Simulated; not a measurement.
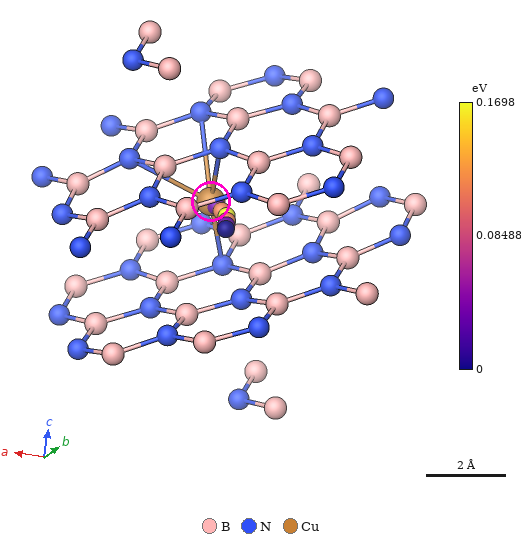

A nudged-elastic-band calculation for a defect cell of composition CuB16N16 (cell charge +1) (33 atoms in the cell). Images are numbered from 0 (start) to 6 (end). The start is drawn whole; smaller spheres mark the moving atoms (Cu) in the later images, joined by lines and coloured by the energy of the image relative to the start. A ball-and-stick model of the atoms within 5.2 Å of the middle of the path, seen from a free direction. The moving atom is ringed, with any periodic copies. Bonds to atoms that aren't drawn are left out.

Computed with DFT PBE+D3(BJ), scalar-relativistic, plane waves, PAW. Set-up: plane-wave cutoff 420 eV; k-point mesh 2 × 2 × 2; Gaussian smearing 0.02 eV; 5 movable images; climbing image.

> Describe the path and its energy.

The Cu atom travels furthest, 1.91 Å from end to end, along [0 1 −1], on a path that bends up to 0.22 Å away from the straight line. At the highest image its nearest neighbour (N) is 1.95 Å away, against 1.95 Å at the start, and the surrounding atoms stand up to 0.17 Å off the mean of their end positions. The barrier is about 0.170 eV in both directions, with image 3 at the top; the ends have the same energy. The band converged in 8 iterations. The largest component of the band force went from 2.3 to 0.05 eV/Å. The climbing image converged on the top of the path. Its curvatures weren't checked.

Limits of the set-up: the periodic images lie only 6.7 Å apart, so the values are limited by the cell's size; the cell is charged, on a uniform background, and energies carry no finite-size correction.

Cost: 110 s on 4 threads of AMD EPYC 9R14 (Zen 4), on a shared host, peak memory 1.6 GiB.
